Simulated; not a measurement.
System: InAg₃ (space group Pm-3m).

Computed with an electronic-structure code: plane-wave DFT, no spin polarisation; energies at scaled volumes of the given cell, shape and fractions fixed, counted from the fit's minimum, third-order Birch-Murnaghan fit. All runs: no spin polarisation.

- k mesh: 7×7×7
- occupations: Fermi–Dirac
- smearing width: 0.05 eV
- potentials: built-in PAW

Settings that differ: r2SCAN: density cutoff 2000 eV, wave cutoff 500 eV; LDA: density cutoff 1680 eV, wave cutoff 420 eV.

Describe the result: the energy against volume, with one curve for each functional. The cases: r2SCAN; LDA.

The fitted equilibrium volumes, smallest first, are LDA 17.053, r2SCAN 18.327 Å³/atom. The fitted bulk moduli, smallest first, are r2SCAN 92.5, LDA 122.3 GPa.

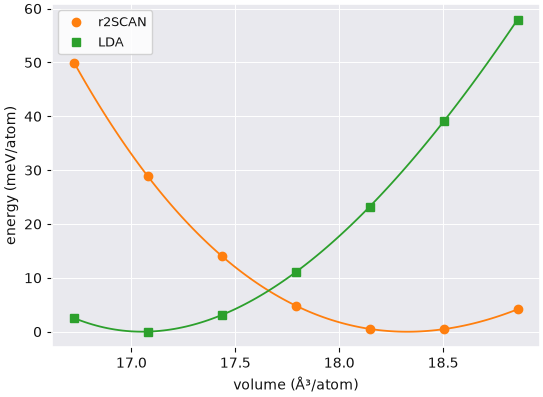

Time and hardware: 16 timed runs behind this (inputs of 4 atoms) needed 1.3 to 26 s of wall time each (median 3.3 s), on 2 threads of AMD EPYC 7R13 (Zen 3). The hosts were shared, so the times are rough. The program was a development build.
